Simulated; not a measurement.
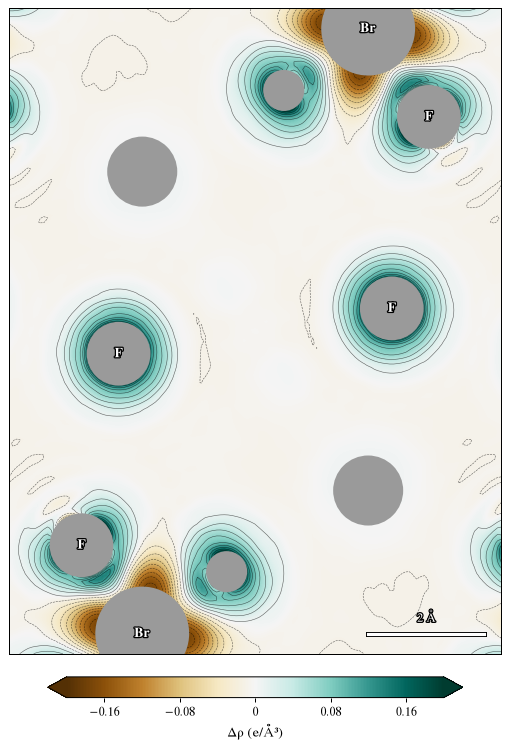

*CsBrF$_{6}$. Deformation density (self-consistent density less superposed neutral spherical atoms): a map on the (101̄) plane of the conventional cell, with grey discs over the atomic cores. Cores are masked to 1.0 Å (Cs), 0.8 Å (Br) and 0.6 Å (F).*

Space group R-3; not relaxed (largest force 0.9 eV/Å); the calculation finds a residual pressure of about 6 GPa at this fixed cell.

These are results of DFT PBE, scalar-relativistic, plane waves, PAW, not measurements.

Core electrons are frozen (PAW), so the fields are smoothed inside the atomic spheres.

The calculation's input:

```
crystal:
  lattice:
    - [3.8996722729, 2.2514768365, 2.6542300613]
    - [-3.8996722729, 2.2514768365, 2.6542300613]
    - [0.0, -4.5029536731, 2.6542300613]
  atoms:
    - { symbol: Cs, position: [0.5, 0.5, 0.5] }
    - { symbol: Br, position: [0.0, 0.0, 0.0] }
    - { symbol: F, position: [0.0778, 0.8089, 0.7042] }
    - { symbol: F, position: [0.7042, 0.0778, 0.8089] }
    - { symbol: F, position: [0.8089, 0.7042, 0.0778] }
    - { symbol: F, position: [0.9222, 0.1911, 0.2958] }
    - { symbol: F, position: [0.2958, 0.9222, 0.1911] }
    - { symbol: F, position: [0.1911, 0.2958, 0.9222] }
basis:
  ecutwfc: 420
  fft_grid_basis: typed
kpoints:
  mp_grid: { grid: [6, 6, 6] }
hamiltonian:
  xc: pbe
  pseudopotentials: { kind: paw }
scf:
  occupations: { method: gaussian, width: 0.05 }
output:
  forces: true
  stress: true
  eigenvalues: true
  bader: true
  write_density: true
  volumetric_format: npy
  elf: true
```

Run with:

```sh
dft run input.yaml --threads 1 --pin off --max-ram 3072MiB --backend cpu --events-out ev --progress --plain --runs-dir out
```

The picture shows the conventional cell (a = 7.80 Å, b = 7.80 Å, c = 7.96 Å, α = 90.00°, β = 90.00°, γ = 120.00°).

Q: Describe the bonding charge.

A: Br–F (1.85 Å): Δρ is +0.03 e/Å³ at the midpoint (close to a masked core, so read it with care).
- Cs–F (3.09 Å): Δρ is about zero at the midpoint, so little or no bond charge builds up halfway (this contact isn't in the plane drawn).
- Over the whole cell, outside the masked cores, the largest gain lies at the edge of the masked core of F, and the largest loss lies at the edge of the masked core of Br.
- The rearranged charge, half the integral of |Δρ|, is about 0.21 e an atom.
- Bader charges: Cs +0.95, Br +2.42 and F −0.56 e.

Q: Does the calculation give a gap?

A: It is gapped, with a Kohn–Sham gap of 4.2 eV on the k-point mesh.

Cost of the run: 56 s on 1 thread of Arm Neoverse V2 (shared host), peak memory 0.46 GiB.
